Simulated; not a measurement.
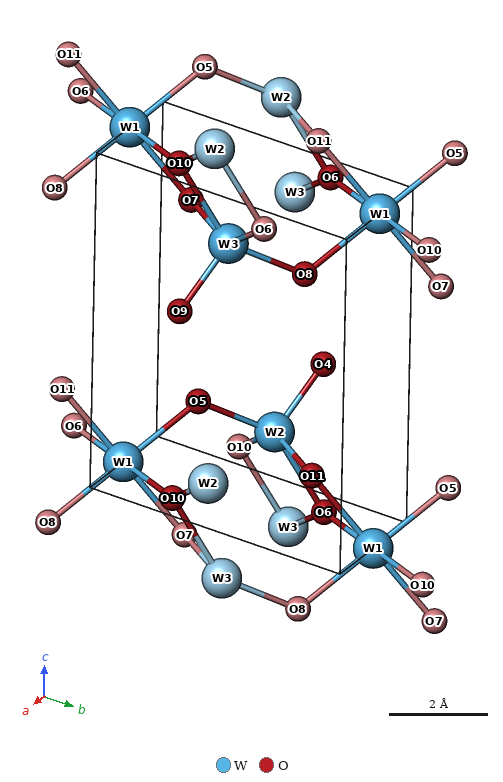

The structure (ball-and-stick view of the cell of the calculation, seen slightly off an axis; neighbours outside the cell are drawn fainter; atoms are numbered from 1 in the order of the input). An atom can appear more than once, as a periodic image. Near neighbours in the periodic cell (some may lie outside the picture): W has 6 O at 2.05 to 2.14 Å; W has 5 O at 1.73 to 2.12 Å; O has 1 W at 1.73 Å; O has 2 W at 1.86 to 2.05 Å; O has 3 W at 2.00 to 2.14 Å.

# What a change does: single-point calculation on W3O8

System: W3O8 (11 atoms in the cell).
Method of run A: DFT r2SCAN, scalar-relativistic, plane waves, PAW, no spin polarisation.

The structure derives from a Materials Project entry. Text and figures count atoms from 1; the logs count them from 0 in places.

Input file, run A:
```yaml
crystal:
  lattice:
    - [5.167734, 0.0, 0.0]
    - [-1.381544, 5.276586, 0.0]
    - [-0.511726, -2.399465, 6.505745]
  atoms:
    - { symbol: W, position: [0.5, 0.0, 0.0] }
    - { symbol: W, position: [0.240762, 0.531719, 0.186773] }
    - { symbol: W, position: [0.759238, 0.468281, 0.813227] }
    - { symbol: O, position: [0.168391, 0.70115, 0.422068] }
    - { symbol: O, position: [0.366617, 0.25893, 0.227059] }
    - { symbol: O, position: [0.123459, 0.703634, 0.973685] }
    - { symbol: O, position: [0.424735, 0.229595, 0.830464] }
    - { symbol: O, position: [0.633383, 0.74107, 0.772941] }
    - { symbol: O, position: [0.831609, 0.29885, 0.577932] }
    - { symbol: O, position: [0.876541, 0.296366, 0.026315] }
    - { symbol: O, position: [0.575265, 0.770405, 0.169536] }
basis:
  ecutwfc: 500
kpoints:
  mp_grid: { grid: [4, 4, 4] }
hamiltonian:
  xc: r2scan
scf:
  occupations: { method: gaussian, width: 0.1 }
  lower_state_search: "off"
output:
  forces: true
  stress: true
  eigenvalues: true
```

Command:
```bash
dft run input.yaml --threads 1 --pin off --max-ram 3072MiB --backend cpu --events-out ev --progress --plain --runs-dir out
```

Hardware: 1 thread of Arm Neoverse V1, 24 GiB of memory available, shared host.

Output, shortened to warnings, some set-up lines, iterations and results (run A):
```
Basis set: ecut = 500 eV, 4503 PW (Γ), exchange–correlation on 160×160×216 points (64 copies of the dense FFT grid, shifted against one another)
Symmetry: 2 space group operations
k-points: 36 of 64
Initial density: superposition of atomic densities (neutral atoms: chi_scale 0, normalization atom), corrected by the library's trained network
[...]
SCF iter   1: F=-35741.050166 eV  HF=-35741.120533 eV  |F-HF|=7.04e-2  |Δ(HF+E_count)|=         —  Δρ=1.52e-2  dr2=3.62e-1  dr2_τ=6.96e-1  ethr=1.77e-3  ⟨swp⟩=6.1  Hψ=7751  …
SCF iter   2: F=-35741.145297 eV  HF=-35741.258704 eV  |F-HF|=1.13e-1  |Δ(HF+E_count)|=   1.38e-1  Δρ=9.30e-3  dr2=1.44e-1  dr2_τ=2.53e-2  ethr=4.02e-4  ⟨swp⟩=2.1  Hψ=4069  …
SCF iter   3: F=-35741.212508 eV  HF=-35741.239558 eV  |F-HF|=2.70e-2  |Δ(HF+E_count)|=   1.91e-2  Δρ=4.46e-3  dr2=3.56e-2  dr2_τ=3.54e-3  ethr=1.60e-4  ⟨swp⟩=2.0  Hψ=3503  …
SCF iter   4: F=-35741.232955 eV  HF=-35741.235554 eV  |F-HF|=2.60e-3  |Δ(HF+E_count)|=   4.00e-3  Δρ=1.51e-3  dr2=4.03e-3  dr2_τ=1.73e-4  ethr=3.96e-5  ⟨swp⟩=2.1  Hψ=2589  …
SCF iter   5: F=-35741.235015 eV  HF=-35741.235175 eV  |F-HF|=1.61e-4  |Δ(HF+E_count)|=   3.78e-4  Δρ=3.89e-4  dr2=2.57e-4  dr2_τ=2.85e-5  ethr=4.48e-6  ⟨swp⟩=2.1  Hψ=2982  …
SCF iter   6: F=-35741.235169 eV  HF=-35741.235185 eV  |F-HF|=1.60e-5  |Δ(HF+E_count)|=   9.99e-6  Δρ=1.22e-4  dr2=2.99e-5  dr2_τ=1.77e-6  ethr=2.86e-7  ⟨swp⟩=2.1  Hψ=2990  …
SCF iter   7: F=-35741.235277 eV  HF=-35741.235281 eV  |F-HF|=3.46e-6  |Δ(HF+E_count)|=   9.53e-5  Δρ=6.09e-5  dr2=5.80e-6  dr2_τ=3.88e-7  ethr=3.32e-8  ⟨swp⟩=2.0  Hψ=3263  …
SCF iter   8: F=-35741.235280 eV  HF=-35741.235280 eV  |F-HF|=8.26e-7  |Δ(HF+E_count)|=   1.68e-7  Δρ=2.99e-5  dr2=1.29e-6  dr2_τ=1.09e-7  ethr=6.44e-9  ⟨swp⟩=2.1  Hψ=2805  …
SCF iter   9: F=-35741.235280 eV  HF=-35741.235280 eV  |F-HF|=4.05e-7  |Δ(HF+E_count)|=   1.83e-8  Δρ=1.60e-5  dr2=5.37e-7  dr2_τ=2.21e-8  ethr=1.43e-9  ⟨swp⟩=2.0  Hψ=2789  …
SCF iter  10: F=-35741.235280 eV  HF=-35741.235280 eV  |F-HF|=2.15e-7  |Δ(HF+E_count)|=   2.78e-8  Δρ=9.88e-6  dr2=2.79e-7  dr2_τ=4.09e-9  ethr=5.97e-10  ⟨swp⟩=2.2  Hψ=2624  …
SCF iter  11: F=-35741.235280 eV  HF=-35741.235280 eV  |F-HF|=4.14e-8  |Δ(HF+E_count)|=   2.08e-8  Δρ=5.87e-6  dr2=6.72e-8  dr2_τ=2.72e-9  ethr=1.11e-10  ⟨swp⟩=10.5  Hψ=8305  …
SCF 1 converged in 11 iterations: F = -35741.235280 eV  dr2 = 6.72e-8
SCF converged after 11 iterations
Free energy (F): -35741.235280 eV
Harris-Foulkes:  -35741.235280 eV  (|F-HF|=4.14e-8)
Internal energy: -35741.190960 eV  (E = F + TS)
E sigma→0 (E₀):  -35741.213120 eV
Entropy (-TS):   -0.044320 eV (-4.029 meV/atom)
Fermi energy:    6.674440 eV
--- Per-component energies (eV) ---
  E_band       = -1221.681700
  E_kinetic    = 2726.979242
  E_local      = -8949.792751  (includes V_loc(G=0)·N_el)
  E_nonlocal   = 378.478134
  E_hartree    = 3409.884275
  E_xc         = -1319.204995
  E_vxc        = -1605.295030  (∫ρ·V_xc dr)
  E_paw        = -27053.621516  (= ΣΔE_a)
  E_vpaw       = -687.500267  (= ΣTr[D̂ρ^β])
  E_aug_tail   = 0.007926  (compensation charges beyond the density's cutoff)
  E_vtau       = 95.671157  (kinetic-family band-sum trace: ∫τ·v_τ [+ j·A + Jᵃ·Aᵃ] dr)
  E_ewald      = -4931.901900
  E_core_change = -2.019374  (= ΣΔE_core)
  E_smearing   = -0.044320  (= −TS)
  E_closure    = 0.000000  (closes the sum)
  Σ components = -35741.235280   (vs F -35741.235280, Δ=0.00e0)
--- Forces (eV/Å), atoms counted from 1 ---
  atom   1  W      0.00000000     0.00000000     0.00000000
  atom   2  W     -0.83544281    -0.01607843     1.80242049
  atom   3  W      0.83544281     0.01607843    -1.80242049
  atom   4  O      1.00328382    -0.42252432    -2.12726825
  atom   5  O      0.54875184     0.21720436    -1.58044519
  atom   6  O      0.28914700     0.18753185     0.07308233
  atom   7  O      0.88903650    -0.95467453     1.09644408
  atom   8  O     -0.54875184    -0.21720436     1.58044519
  atom   9  O     -1.00328382     0.42252432     2.12726825
  atom  10  O     -0.28914700    -0.18753185    -0.07308233
  atom  11  O     -0.88903650     0.95467453    -1.09644408
  max |Σ_I F_I| component: 2.22e-16 eV/Å
--- Stress (GPa, compression-positive) ---
      -11.278644       1.278684       2.797480
        1.278693     -13.490848       0.054313
        2.797479       0.054328     -13.587449
  P = ⅓ Tr σ = -12.7856 GPa (-127.856 kbar)
```

Run B used a changed input.

The two runs side by side:

| quantity | run A | run B |
| --- | --- | --- |
| outcome | converged | converged |
| free energy per atom (eV) | −3249.2032 | −3249.2665 |
| energy per atom, smearing taken to zero (eV) | −3249.2012 | −3249.2665 |
| gap on the mesh (eV) | 0.00 | 0.57 |
| pressure (GPa) | −12.79 | −11.99 |
| largest force (eV/Å) | 2.390 | 2.375 |
| SCF iterations | 11 | 22 |
| irreducible k-points | 36 | 36 |
| plane waves at Γ | 4503 | 4503 |
| net moment of the cell (μB) | – | 2.00 |
| absolute moment of the cell (μB) | – | 2.19 |
| wall time (shared host) | 77 s | 4.5 min |

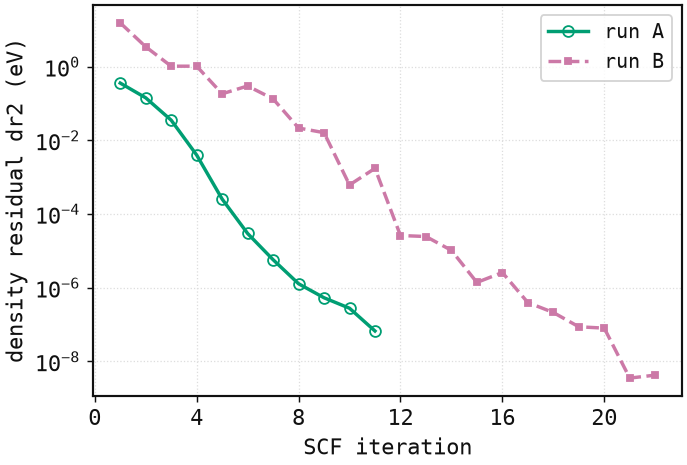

Convergence of the two runs: density residual dr2 against the SCF iteration. Run A takes 11 iterations in all, and run B takes 22.

What was changed in the input?

The change (lines with − go, lines with + come):
```diff
+  populations: true
+magnetization:
+  spin_polarized: true
```

With the same functional and potentials, run B lies 63.3 meV per atom lower. A gap of 0.57 eV opens on the mesh, where run A has none. The pressure goes from −12.79 to −11.99 GPa. With spin allowed, the absolute moment of the cell comes to 2.19 μB. No starting moments were typed, and not all magnetic orders were tried. Exchange favours parallel spins in the open shell, so the polarised state lies below the unpolarised one. The SCF takes 22 iterations against 11. On the same kind of shared host run B took about 3.5 times as long. The two runs start from different initial densities, which also moves the count.

Output, shortened to warnings, some set-up lines, iterations and results (run B):
```
Basis set: ecut = 500 eV, 4503 PW (Γ), exchange–correlation on 160×160×216 points (64 copies of the dense FFT grid, shifted against one another)
Symmetry: 2 space group operations
k-points: 36 of 64
Initial density: superposition of atomic densities (chi_scale 0.1, normalization cell, long waves kept (reshape's long-wave potential 0.17 eV rms))
[...]
SCF iter   1: F=-35732.902803 eV  HF=-35743.476911 eV  |F-HF|=1.06e1  |Δ(HF+E_count)|=         —  Δρ=4.60e-2 (↑4.60e-2 ↓4.60e-2)  dr2=1.56e1  dr2_τ=4.85e-1  dr2_m=0.00e0  …
SCF iter   2: F=-35740.091601 eV  HF=-35741.105555 eV  |F-HF|=1.01e0  |Δ(HF+E_count)|=    2.37e0  Δρ=2.42e-2 (↑2.42e-2 ↓2.42e-2)  dr2=3.50e0  dr2_τ=1.09e-1  dr2_m=0.00e0  …
SCF iter   3: F=-35740.745806 eV  HF=-35741.236581 eV  |F-HF|=4.91e-1  |Δ(HF+E_count)|=   1.31e-1  Δρ=1.28e-2 (↑1.28e-2 ↓1.28e-2)  dr2=1.04e0  dr2_τ=2.05e-2  dr2_m=0.00e0  …
SCF iter   4: F=-35740.481101 eV  HF=-35741.353296 eV  |F-HF|=8.72e-1  |Δ(HF+E_count)|=   1.17e-1  Δρ=1.11e-2 (↑1.11e-2 ↓1.11e-2)  dr2=1.04e0  dr2_τ=2.68e-2  dr2_m=0.00e0  …
SCF iter   5: F=-35741.640401 eV  HF=-35740.932640 eV  |F-HF|=7.08e-1  |Δ(HF+E_count)|=   4.21e-1  Δρ=2.29e-2 (↑2.29e-2 ↓2.02e-2)  dr2=1.85e-1  dr2_τ=9.72e-2  dr2_m=7.06e-1  …
[... 13 lines ...]
SCF iter  19: F=-35741.931341 eV  HF=-35741.931341 eV  |F-HF|=5.16e-8  |Δ(HF+E_count)|=   4.36e-8  Δρ=5.73e-6 (↑5.73e-6 ↓3.38e-6)  dr2=8.75e-8  dr2_τ=3.02e-9  dr2_m=1.61e-8  …
SCF iter  20: F=-35741.931341 eV  HF=-35741.931341 eV  |F-HF|=6.62e-8  |Δ(HF+E_count)|=   3.35e-8  Δρ=3.96e-6 (↑3.96e-6 ↓2.59e-6)  dr2=8.04e-8  dr2_τ=1.92e-9  dr2_m=5.63e-9  …
SCF iter  21: F=-35741.931341 eV  HF=-35741.931341 eV  |F-HF|=2.95e-9  |Δ(HF+E_count)|=   7.28e-9  Δρ=2.22e-6 (↑2.22e-6 ↓1.09e-6)  dr2=3.54e-9  dr2_τ=1.81e-10  dr2_m=3.47e-9  …
SCF iter  22: F=-35741.931341 eV  HF=-35741.931341 eV  |F-HF|=1.48e-9  |Δ(HF+E_count)|=   6.45e-9  Δρ=1.46e-6 (↑1.46e-6 ↓8.12e-7)  dr2=4.26e-9  dr2_τ=1.33e-10  dr2_m=1.31e-9  …
SCF 1 converged in 22 iterations: F = -35741.931341 eV  dr2 = 4.26e-9
SCF converged after 22 iterations
Magnetization: 2.0000 μB (46.0000 up, 44.0000 down)
Absolute magnetization: 2.1933 μB (∫|ρ↑−ρ↓|, with the PAW one-centre terms)
Spin contamination: 0.0118 ħ² per cell (⟨S²⟩ above its minimum at these occupations)
Per-site moments (μB) at R_I (Å): [(0.8951793751253246, 0.8463691429068364), (0.05070726396030552, 0.7123793597516792), (0.05070726396030548, 0.7123793597516791), (0.0008505058331267826, 0.7123793597516792), (-0.023451083131464153, 0.7652396131346944), (0.02149208500138288, 0.8249327904411891), …
Free energy (F): -35741.931341 eV
Harris-Foulkes:  -35741.931341 eV  (|F-HF|=1.48e-9)
Internal energy: -35741.931340 eV  (E = F + TS)
E sigma→0 (E₀):  -35741.931341 eV
Entropy (-TS):   -0.000001 eV (-0.000 meV/atom)
Fermi energy:    6.565620 eV
--- Per-component energies (eV) ---
  E_band       = -1221.682576
  E_kinetic    = 2728.538215
  E_local      = -8951.625798  (includes V_loc(G=0)·N_el)
  E_nonlocal   = 378.372688
  E_hartree    = 3411.147411
  E_xc         = -1320.522428
  E_vxc        = -1607.491381  (∫ρ·V_xc dr)
  E_paw        = -27053.928087  (= ΣΔE_a)
  E_vpaw       = -687.766404  (= ΣTr[D̂ρ^β])
  E_aug_tail   = 0.007934  (compensation charges beyond the density's cutoff)
  E_vtau       = 95.987151  (kinetic-family band-sum trace: ∫τ·v_τ [+ j·A + Jᵃ·Aᵃ] dr)
  E_ewald      = -4931.901900
  E_core_change = -2.019374  (= ΣΔE_core)
  E_smearing   = -0.000001  (= −TS)
  E_closure    = 0.000000  (closes the sum)
  Σ components = -35741.931341   (vs F -35741.931341, Δ=0.00e0)
--- Forces (eV/Å), atoms counted from 1 ---
  atom   1  W      0.00000000     0.00000000     0.00000000
  atom   2  W     -0.36566651     0.01927018     1.60727970
  atom   3  W      0.36566651    -0.01927018    -1.60727970
  atom   4  O      0.97314103    -0.40470704    -2.12819106
  atom   5  O      0.13305173     0.54501647    -1.17424723
  atom   6  O      0.19586007    -0.17341831     0.07170262
  atom   7  O      1.08792050    -0.16952886     0.69317492
  atom   8  O     -0.13305173    -0.54501647     1.17424723
  atom   9  O     -0.97314103     0.40470704     2.12819106
  atom  10  O     -0.19586007     0.17341831    -0.07170262
  atom  11  O     -1.08792050     0.16952886    -0.69317492
  max |Σ_I F_I| component: 1.11e-16 eV/Å
--- Stress (GPa, compression-positive) ---
      -11.475731       1.004444       2.192026
        1.004428     -12.329896      -0.331390
        2.192049      -0.331358     -12.159563
  P = ⅓ Tr σ = -11.9884 GPa (-119.884 kbar)
[...]
```

For both runs: Spin–orbit coupling is left out, which matters for W. For run A: The cell is under a tension of 12.8 GPa at this level, so it is not at its volume of zero pressure. For run B: The electronic state found may not be the lowest one. Warnings: spin is on but no starting moments are given. The cell is under a tension of 12.0 GPa at this level, so it is not at its volume of zero pressure.
